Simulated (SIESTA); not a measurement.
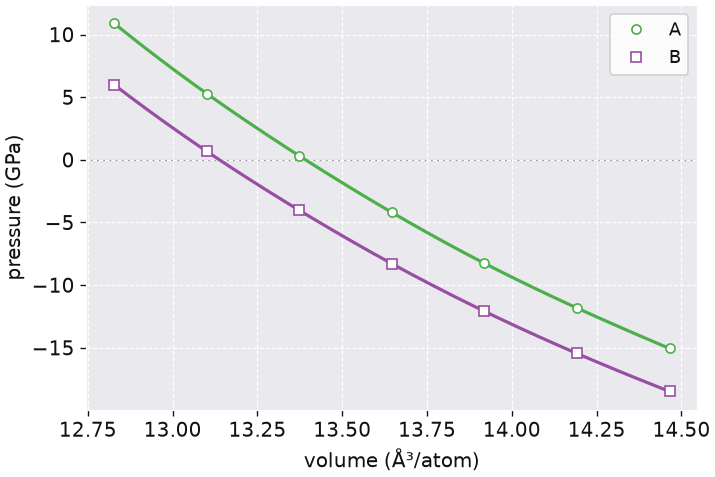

Plotted: pressure against volume, with one curve for each functional, for Si₂W (space group P6_222). The labels are replaced by letters. In alphabetical order the cases are: LDA; PBEsol.

How it was computed, with SIESTA 5.4.2: DFT in numerical atomic orbitals with pseudopotentials, no spin polarisation; energies at scaled volumes of the given cell, shape and fractions fixed, counted from the fit's minimum, third-order Birch-Murnaghan fit. All runs: no spin polarisation.

k mesh 5×5×3; occupations Fermi–Dirac; smearing width 0.05 eV; potentials PseudoDojo 0.4 standard, converted to PSML, two zetas on semicore shells.

Which letter stands for which functional?

Answer. A: PBEsol; B: LDA.

Keep in mind: mulliken charges mean little with such far-reaching orbitals; short basis over semicore shells; the atomic fractions, and in a volume scan the shape, are frozen while scaling, which makes layered, chain and framework solids too stiff.

Time and hardware: 16 timed runs behind this (inputs of 9 atoms) needed 3.8 to 31 min of wall time each (median 4.4 min), on one thread of Arm Neoverse V2. The hosts were shared with other jobs.
